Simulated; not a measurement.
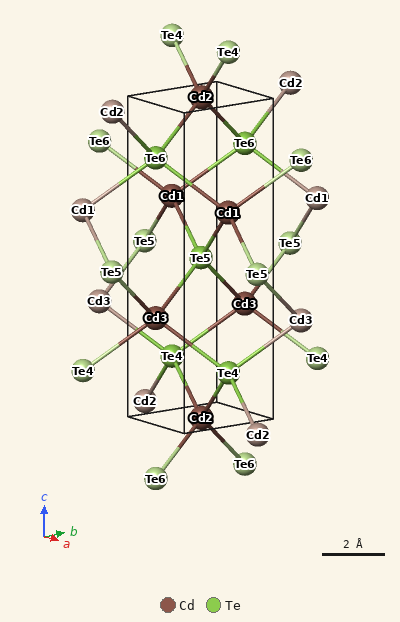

*The structure (ball-and-stick view of the cell of the calculation, seen slightly off an axis; neighbours outside the cell are drawn fainter; atoms are numbered from 1 in the order of the input).*

## Field-gradient calculation of CdTe (part 1 of 2)

The run: field-gradient calculation of CdTe (P3₁21, 6 atoms in the cell). Method and program: DFT, PBEsol, PAW with the program's default frozen-core files, scalar-relativistic, no spin polarisation.

The structure derives from a Materials Project entry. It belongs to a series of runs on one base structure; here: equal xx and yy strain of +3 %, PAW files. Figures and captions count atoms from 1; the log counts them from 0 in places.

### What the program printed
```
Cd, Te: output.efg is read without spin–orbit coupling, which moves field gradients at and beside such atoms by some per cent and up to a factor of two; PAW files take it under magnetization.noncollinear and magnetization.spin_orbit
Engine: dft, aarch64-unknown-linux-gnu
Pseudopotentials: kind: paw
Pseudopotential: Cd, paw, valence charge 20, recommended cutoff 420 eV (normal), Cd.paw
Pseudopotential: Te, paw, valence charge 16, recommended cutoff 420 eV (normal), Te.paw
Functional definition: PBEsol
  exchange = pbesol_x
  correlation = pbesol_c
Crystal: 6 atoms, lattice volume = 206.326 Å³
Basis set: ecut = 420 eV, 4013 PW (Γ), exchange–correlation on 64×64×144 points (8 copies of the dense FFT grid, shifted against one another)
Bands: 65, of which v1, the nominal top of the filled ones, is band 54 counted from 1 (53 counted from 0)
Symmetry: 6 space group operations
Space group: P3121 (ITA 152), of the structure as read, at distance tolerance 5.9e-5 Å
k-points: 43 of 324 (time reversal used)
Non-local potential: Cd, projectors of the file, l = 0: 3, l = 1: 2, l = 2: 2, l = 3: 1
Non-local potential: Te, projectors of the file, l = 0: 2, l = 1: 2, l = 2: 2, l = 3: 2
PAW form: soft (Blöchl's): semilocal exchange-correlation on the pseudo side does not see the compensation charge
PAW frozen core: Cd, regenerated for the run's functional, and the local potential with it (the file was generated under x = pbe(κ = 0.804, μ = 0.2195149727645171), c = pbe(β = 0.06672455060314922))
PAW frozen core: Te, regenerated for the run's functional, and the local potential with it (the file was generated under x = pbe(κ = 0.804, μ = 0.2195149727645171), c = pbe(β = 0.06672455060314922))
PAW one-centre angular grid: Cd, 590 points (default); XC on 64 Gauss nodes
PAW one-centre angular grid: Te, 590 points (default); XC on 64 Gauss nodes
Initial density: superposition of atomic densities (neutral atoms: chi_scale 0, normalization atom), corrected by the library's trained network
Initial wavefunctions: pseudopotential atomic-orbital guess
Functional: x = pbesol(κ = 0.804, μ = 0.12345679012345678), c = pbesol(β = 0.046)
SCF iter   1: F=—  HF=-45258.177271 eV  |F-HF|=—  |Δ(HF+E_count)|=         —  Δρ=3.65e-3  dr2=3.14e-2  ethr=1.77e-3  ⟨swp⟩=7.2  Hψ=10694  notcnv=0  defer=24
preconditioner: auto → Resta (q_TF=auto, 2.449 Å⁻¹)  ε∞=4.2  [insulator: Δε(μ)=0.581 eV  Ē_g=10.611 eV  σ=0.030 eV  W_gap=0.73  n_scr=50 (ndim 8)  ℏωp=19.0 eV  f_vac=0.099  D(μ)=0.17/eV (n_scr^D=0)  ε∞_Penn≈4.2]
SCF iter   2: F=—  HF=-45258.168507 eV  |F-HF|=—  |Δ(HF+E_count)|=   8.76e-3  Δρ=1.41e-3  dr2=6.46e-3  ethr=2.91e-5  ⟨swp⟩=2.0  Hψ=4665  notcnv=0  defer=194
SCF iter   3: F=—  HF=-45258.167445 eV  |F-HF|=—  |Δ(HF+E_count)|=   1.06e-3  Δρ=3.75e-4  dr2=3.76e-4  ethr=5.99e-6  ⟨swp⟩=2.0  Hψ=3748  notcnv=0  defer=194
SCF iter   4: F=—  HF=-45258.167514 eV  |F-HF|=—  |Δ(HF+E_count)|=   6.91e-5  Δρ=1.47e-4  dr2=5.60e-5  ethr=3.48e-7  ⟨swp⟩=2.3  Hψ=4419  notcnv=0  defer=194
SCF iter   5: F=—  HF=-45258.167677 eV  |F-HF|=—  |Δ(HF+E_count)|=   1.62e-4  Δρ=4.39e-5  dr2=4.84e-6  ethr=5.18e-8  ⟨swp⟩=2.0  Hψ=3763  notcnv=0  defer=194
SCF iter   6: F=—  HF=-45258.167682 eV  |F-HF|=—  |Δ(HF+E_count)|=   4.91e-6  Δρ=1.15e-5  dr2=2.27e-7  ethr=4.48e-9  ⟨swp⟩=2.0  Hψ=3763  notcnv=0  defer=194
SCF iter   7: F=-45258.167682 eV  HF=-45258.167682 eV  |F-HF|=1.99e-9  |Δ(HF+E_count)|=   1.43e-7  Δρ=2.56e-6  dr2=1.31e-8  ethr=9.26e-11  ⟨swp⟩=15.1  Hψ=19948  notcnv=0
SCF 1 converged in 7 iterations: F = -45258.167682 eV  dr2 = 1.31e-8
  greatest PAW one-centre occupation: 1.000 electrons in one spin orbital (limit 2), on the Cd atom at site 2 (counted from 0), in its partial waves of l = 0
```

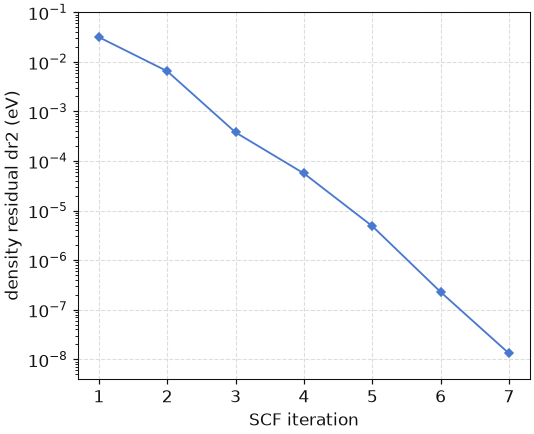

*Convergence of the self-consistent field: density residual dr2 against the SCF iteration.*

The residual falls at every step.

```
SCF converged after 7 iterations
Free energy (F): -45258.167682 eV
Harris-Foulkes:  -45258.167682 eV  (|F-HF|=1.99e-9)
Internal energy: -45258.167135 eV  (E = F + TS)
E sigma→0 (E₀):  -45258.167409 eV
Entropy (-TS):   -0.000546 eV (-0.091 meV/atom)
Fermi energy:    7.342786 eV
--- Per-component energies (eV) ---
  E_band       = -2386.969098
  E_kinetic    = 2050.499033
  E_local      = -15676.659443  (includes V_loc(G=0)·N_el)
  E_nonlocal   = -813.389961
  E_hartree    = 7892.564213
  E_xc         = -891.411609
  E_vxc        = -968.891060  (∫ρ·V_xc dr)
  E_paw        = -25797.743060  (= ΣΔE_a)
  E_vpaw       = -2763.671206  (= ΣTr[D̂ρ^β])
  E_aug_tail   = -0.000584  (compensation charges beyond the density's cutoff)
  E_ewald      = -12024.176050
  E_core_change = 2.150325  (= ΣΔE_core)
  E_smearing   = -0.000546  (= −TS)
  E_closure    = 0.000000  (closes the sum)
  Σ components = -45258.167682   (vs F -45258.167682, Δ=0.00e0)
--- Forces (eV/Å), atoms counted from 1 ---
  atom   1  Cd    -0.00223205     0.00386603     0.00000000
  atom   2  Cd    -0.00223205    -0.00386603     0.00000000
  atom   3  Cd     0.00446411     0.00000000     0.00000000
  atom   4  Te    -0.01121007     0.01941641     0.00000000
  atom   5  Te    -0.01121007    -0.01941641     0.00000000
  atom   6  Te     0.02242013     0.00000000     0.00000000
  max |Σ_I F_I| component: 3.24e-17 eV/Å
--- Stress (GPa, compression-positive) ---
       -4.399315       0.000000      -0.000000
        0.000000      -4.399315       0.000000
       -0.000000       0.000000      -4.129877
  P = ⅓ Tr σ = -4.3095 GPa (-43.095 kbar)
--- PAW observables at the nuclei: V_zz in 10²¹ V/m², potentials from the cell's mean, atoms counted from 1 ---
  atom   1  Cd V_zz =    +6.112459   η = 0.6983   by run symmetry: allowed
            electrostatic potential = -7703.947959 V   contact ρ = 1034393.035893 e/Å³
  atom   2  Cd V_zz =    +6.112459   η = 0.6983   by run symmetry: allowed
            electrostatic potential = -7703.947959 V   contact ρ = 1034393.035893 e/Å³
  atom   3  Cd V_zz =    +6.112459   η = 0.6983   by run symmetry: allowed
            electrostatic potential = -7703.947959 V   contact ρ = 1034393.035896 e/Å³
  atom   4  Te V_zz =   -13.449317   η = 0.8438   by run symmetry: allowed
            electrostatic potential = -8646.034272 V   contact ρ = 1466653.317018 e/Å³
  atom   5  Te V_zz =   -13.449317   η = 0.8438   by run symmetry: allowed
            electrostatic potential = -8646.034272 V   contact ρ = 1466653.317018 e/Å³
  atom   6  Te V_zz =   -13.449317   η = 0.8438   by run symmetry: allowed
            electrostatic potential = -8646.034272 V   contact ρ = 1466653.317013 e/Å³
--- Band table (eV; the first three rows and the last of 43) ---
  k-point 0: bands = ["-94.7907", "-94.7907", "-94.7907", "-55.8951", "-55.8951", "-55.8951", "-55.8813", "-55.8813", "-55.8812", "-55.8728", "-55.8727", "-55.8727", "-28.7889", "-28.7889", "-28.7877", "-28.7858", "-28.7858", "-28.7858", "-28.7562", "-28.7562", "-28.7560", "-28.7341", "-28.7335", "-28.7335", "-28.7285", "-28.7278", "-28.7278", "-3.7734", "-3.2297", "-3.2297", "-0.9908", "-0.9908", "-0.8650", "-0.8521", "-0.8521", "-0.8181", "-0.8157", "-0.7908", "-0.7908", "-0.7793", "-0.7716", "-0.7716", "-0.7249", "-0.6337", "-0.6337", "3.6776", "3.6776", "5.4655", "6.6570", "6.6570", "6.6954", "6.6954", "6.8714", "6.9628", "7.3121", "9.4600", "9.4600", "10.9815", "10.9815", "11.9136", "11.9136", "13.0410", "13.3208", "13.4815", "13.4815"]
  k-point 1: bands = ["-94.7907", "-94.7907", "-94.7907", "-55.8951", "-55.8951", "-55.8951", "-55.8814", "-55.8813", "-55.8812", "-55.8728", "-55.8727", "-55.8727", "-28.7892", "-28.7885", "-28.7878", "-28.7858", "-28.7858", "-28.7858", "-28.7562", "-28.7561", "-28.7560", "-28.7340", "-28.7337", "-28.7333", "-28.7284", "-28.7280", "-28.7277", "-3.7296", "-3.4250", "-3.0759", "-1.0297", "-0.9355", "-0.8666", "-0.8631", "-0.8459", "-0.8326", "-0.8155", "-0.7996", "-0.7878", "-0.7846", "-0.7803", "-0.7521", "-0.7201", "-0.6768", "-0.5808", "3.1570", "4.4200", "5.5579", "6.1983", "6.2143", "6.6769", "6.7369", "6.8579", "7.0290", "8.0038", "9.1950", "9.6035", "10.5066", "11.6692", "11.7199", "12.4429", "12.5876", "12.9845", "13.2210", "13.4251"]
  k-point 2: bands = ["-94.7907", "-94.7907", "-94.7907", "-55.8951", "-55.8951", "-55.8951", "-55.8814", "-55.8812", "-55.8812", "-55.8727", "-55.8727", "-55.8727", "-28.7893", "-28.7881", "-28.7881", "-28.7858", "-28.7858", "-28.7858", "-28.7563", "-28.7561", "-28.7561", "-28.7339", "-28.7339", "-28.7333", "-28.7282", "-28.7282", "-28.7276", "-3.6055", "-3.6055", "-3.0170", "-1.0436", "-0.8772", "-0.8772", "-0.8732", "-0.8555", "-0.8555", "-0.8087", "-0.8087", "-0.7853", "-0.7853", "-0.7824", "-0.7449", "-0.7045", "-0.7045", "-0.5541", "2.9656", "5.2857", "5.2857", "5.8226", "5.8226", "6.6732", "6.7990", "6.7990", "7.1783", "8.7087", "8.7087", "9.6673", "10.3202", "11.9188", "11.9808", "12.4590", "12.4590", "13.1544", "13.1544", "13.3777"]
  k-point 42: bands = ["-94.7907", "-94.7907", "-94.7907", "-55.8951", "-55.8951", "-55.8951", "-55.8813", "-55.8813", "-55.8812", "-55.8728", "-55.8727", "-55.8727", "-28.7890", "-28.7890", "-28.7881", "-28.7857", "-28.7857", "-28.7855", "-28.7560", "-28.7559", "-28.7559", "-28.7340", "-28.7336", "-28.7336", "-28.7280", "-28.7278", "-28.7278", "-3.1959", "-3.1799", "-3.1799", "-0.9646", "-0.8423", "-0.8423", "-0.8311", "-0.8311", "-0.8270", "-0.8026", "-0.7662", "-0.7662", "-0.7488", "-0.7488", "-0.7366", "-0.5540", "-0.4054", "-0.4054", "2.8105", "3.7784", "3.7784", "4.9174", "4.9174", "5.0772", "5.0772", "5.9897", "6.7398", "9.6289", "9.6289", "9.9541", "11.1596", "11.5509", "11.5509", "12.0411", "13.2179", "13.3359", "13.3359", "14.6499"]
```

### File rho_z.tsv
```
# z_ang	rho[e/angstrom^3]
# format = dft-planar-average/11
# lattice	4.763408498	0.000000000	0.000000000
# lattice	-2.381704249	4.125232768	0.000000000
# lattice	0.000000000	0.000000000	10.499976000
# sites	6
# site	48	-1.175673523	2.036326276	6.999984000
# site	48	1.206030726	2.088906493	0.000000000
# site	48	2.351347047	0.000000000	3.499992000
# site	52	-1.183999961	2.050748089	1.749996000
# site	52	1.197704288	2.074484679	5.249988000
# site	52	2.367999923	0.000000000	8.749980000
0.000000	1.081695e0
0.145833	9.975875e-1
0.291666	7.870539e-1
0.437499	5.438969e-1
0.583332	3.507338e-1
0.729165	2.408344e-1
0.874998	2.014804e-1
1.020831	2.132835e-1
1.166664	2.828246e-1
1.312497	4.167499e-1
1.458330	5.855569e-1
1.604163	7.283041e-1
1.749996	7.843185e-1
1.895829	7.283041e-1
2.041662	5.855569e-1
2.187495	4.167499e-1
2.333328	2.828246e-1
2.479161	2.132835e-1
2.624994	2.014804e-1
2.770827	2.408344e-1
2.916660	3.507338e-1
3.062493	5.438969e-1
3.208326	7.870539e-1
3.354159	9.975875e-1
3.499992	1.081695e0
3.645825	9.975875e-1
```

Cost: the run behind this (6 atoms in its input) needed 37 s on 2 threads of Arm Neoverse V1, with a peak memory of 0.73 GiB. Launch command: `dft run input.yaml --threads 2 --pin off --max-ram 8192MiB --backend cpu --events-out ev --progress --plain --runs-dir out`. The host was shared, and the program was a development build.
